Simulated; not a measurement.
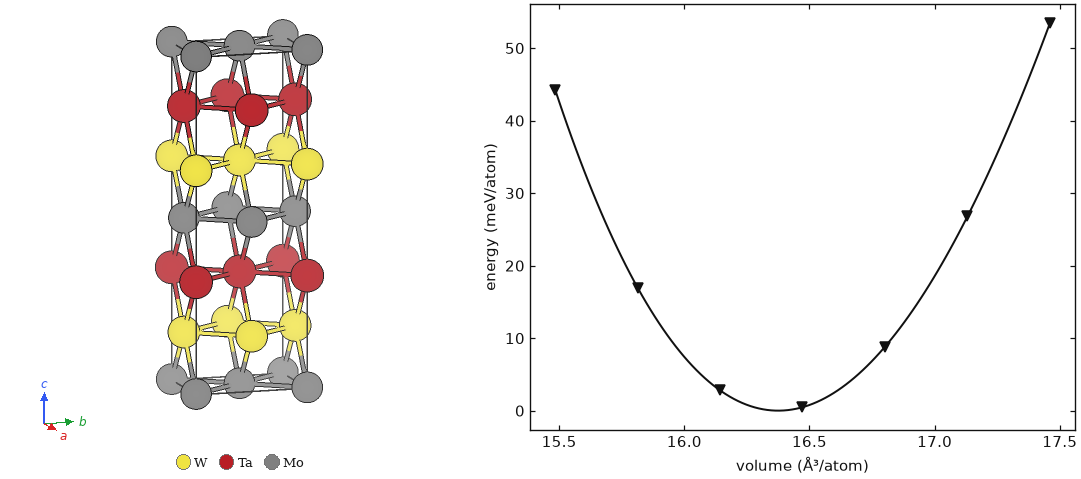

Plotted: energy against volume for TaMoW, space group Fmm2 (No. 42). The conventional cell is drawn beside the plot.

The given structure:
```yaml
crystal:
  lattice:
    - [0.00000, 2.28605, 6.74685]
    - [1.60195, 0.00000, 6.74685]
    - [1.60195, 2.28605, 0.00000]
  atoms:
    - { symbol: W, position: [0.33609, 0.33609, 0.66391] }
    - { symbol: Ta, position: [0.66631, 0.66631, 0.33369] }
    - { symbol: Mo, position: [0.99760, 0.99760, 0.00240] }
```

Calculation: plane-wave DFT, no spin polarisation; energies at scaled volumes of the given cell, shape and fractions fixed, counted from the fit's minimum, third-order Birch-Murnaghan fit. Level: r2SCAN.

```csv
setting,value
k mesh,10×10×10
occupations,Fermi–Dirac
smearing width,0.05 eV
potentials,built-in PAW
wave cutoff,500 eV
density cutoff,2000 eV
```

This calculation gives: equilibrium volume 16.38 Å³/atom and bulk modulus 266 GPa.

Now the level changes from r2SCAN to LDA. The second calculation uses wave cutoff 420.0 eV. What happens?

The equilibrium volume falls from 16.38 to 15.78 Å³/atom (−3.7 %) and the bulk modulus rises from 266 to 284 GPa (+6.8 %).

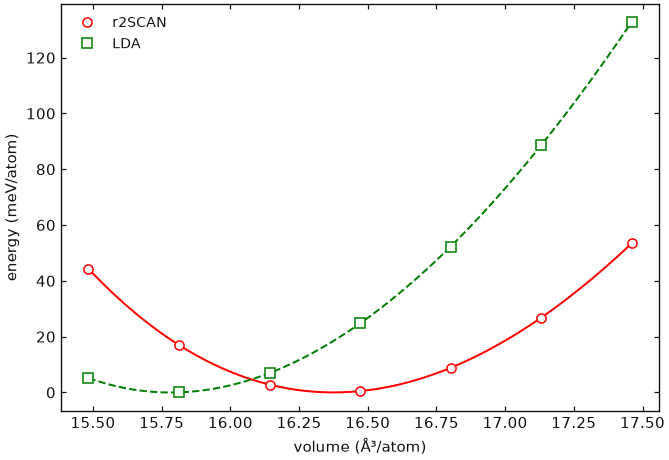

The two results together.

For both, limits of the calculation: the atomic fractions, and in a volume scan the shape, are frozen while scaling, which makes layered, chain and framework solids too stiff.

V0 and the bulk modulus come from third-order Birch–Murnaghan fits.

Wall times with 3 atoms in the input: LDA single point (7 runs), 14 to 21 s each; r2SCAN single point (7 runs), 33 to 51 s each; LDA equation of state, 1.9 min; r2SCAN equation of state, 5 min. They ran on 2 threads of Arm Neoverse N1. The times give a sense of scale, and aren't a controlled comparison. The hosts were shared with other jobs. The program was a development build.
